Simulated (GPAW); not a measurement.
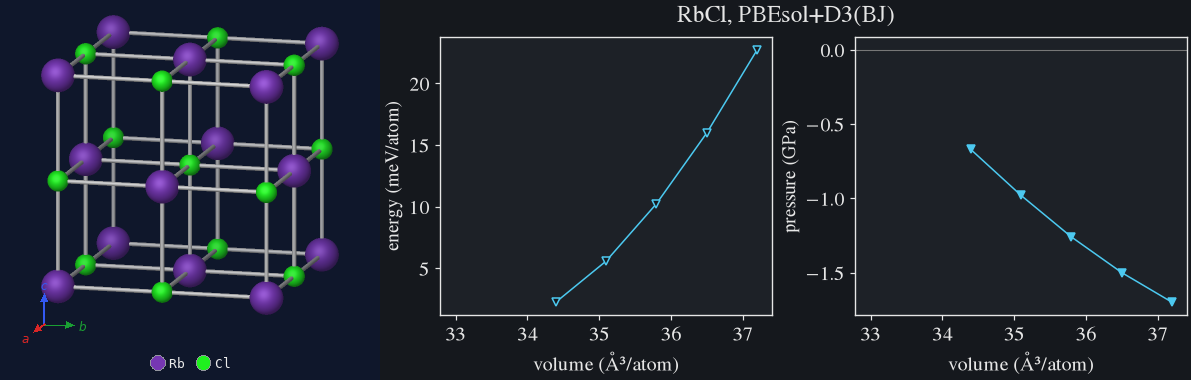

Plotted: energy and pressure against volume for RbCl, space group Fm-3m (No. 225). The conventional cell is drawn beside the plot.

Structure:
```
Rb Cl
1.0
     0.00000    3.27400    3.27400
     3.27400    0.00000    3.27400
     3.27400    3.27400    0.00000
Rb Cl
1 1
Direct
  0.00000 0.00000 0.00000
  0.50000 0.50000 0.50000
```

Computed with GPAW 26.7.0: PAW DFT in plane waves, on a grid or in atomic orbitals, no spin polarisation; energies at scaled volumes of the given cell, shape and fractions fixed, counted from the fit's minimum, third-order Birch-Murnaghan fit. Level: PBEsol with D3(BJ).

- k mesh: 7×7×7
- occupations: Fermi–Dirac
- smearing width: 0.05 eV
- potentials: PAW data sets made by gpaw setup for the functional
- wave cutoff: 600 eV
- program settings: basis pw

The points at volume 32.99 Å³/atom and 33.69 Å³/atom are left out of the plot. What values does the calculation give there?

| volume (Å³/atom) | energy (meV/atom) | pressure (GPa) |
| --- | --- | --- |
| 32.99 | 0.12 | 0.09 |
| 33.69 | 0.35 | −0.32 |

Run time: the PBEsol+D3(BJ) equation of state behind this (2 atoms in its input) needed 84 s of wall time on one thread of Arm Neoverse V2. The host was shared, so the time is rough.
